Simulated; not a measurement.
# ZrS: what the fields show

```cif
data_structure
_symmetry_space_group_name_H-M 'P 1'
_symmetry_Int_Tables_number 1
_cell_length_a 3.6697
_cell_length_b 3.6697
_cell_length_c 8.8897
_cell_angle_alpha 90.000
_cell_angle_beta 90.000
_cell_angle_gamma 120.000
_cell_volume 103.68
loop_
_atom_site_label
_atom_site_type_symbol
_atom_site_fract_x
_atom_site_fract_y
_atom_site_fract_z
_atom_site_occupancy
Zr1 Zr 0.00000 0.00000 0.00000 1
Zr2 Zr 0.66667 0.33333 0.33333 1
Zr3 Zr 0.33333 0.66667 0.66667 1
S1 S 0.00000 0.00000 0.50000 1
S2 S 0.33333 0.66667 0.16667 1
S3 S 0.66667 0.33333 0.83333 1
```

Space group R-3m.

Theory: DFT PBE+D3(BJ), scalar-relativistic, plane waves, PAW.

Core electrons are frozen (PAW), and the valence fields are smoothed inside the atomic spheres.

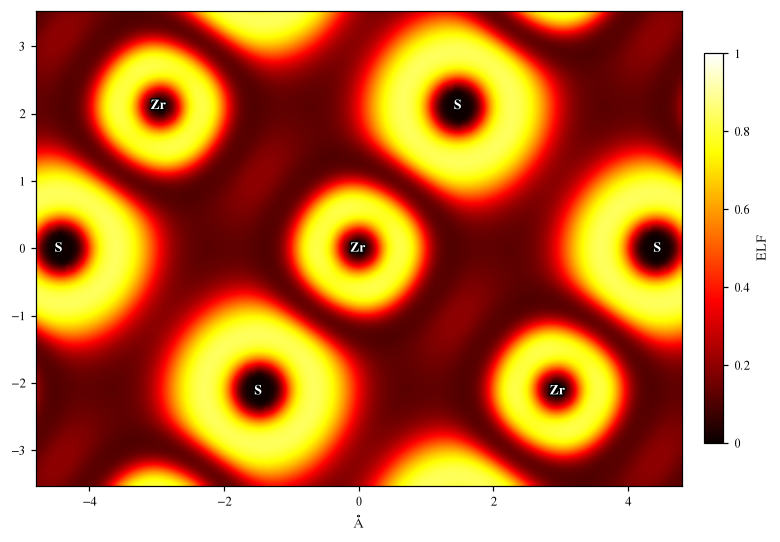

Figure 1. ELF on the (110) plane of the conventional cell.

What does the map show?

Answer. The section cuts through Zr and S sites.
Zr–S (2.59 Å): the ELF peaks at about 0.85 in the valence shell of S, 0.8 Å from its nucleus, and is about 0.25 at the midpoint: no shared electron pair shows on this line.
The features right at Zr lie inside the PAW spheres, where the map follows smoothed inner orbitals and isn't to be read closely.

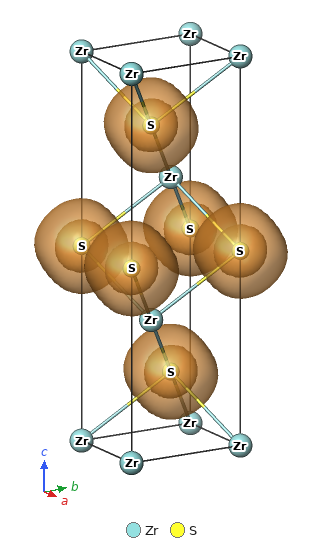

Figure 2. Isosurface of the electron localisation function at 0.75 (orange), seen slightly off an axis. Core shells and regions of very low density are left out. Sticks mark near contacts.

Describe the localisation domains.

Answer. The ELF exceeds this value in three regions wrapped around S (the valence shell of each), counted in one cell of 6 atoms. Any copies at cell faces, edges or corners count once.

Does the calculation give a band gap?

Answer. It has no gap at the Fermi level in this calculation.

Time and hardware: the PBE+D3(BJ) cell relaxation behind this (2 atoms in its input) took 4.7 s (wall time) on 4 threads of Arm Neoverse V2, with a peak memory of 0.42 GiB. Command: `dft run input.yaml --threads 4 --pin off --max-ram 10240MiB --backend cpu --events-out ev --progress --plain --runs-dir out`. The host was shared, and the program was a development build.
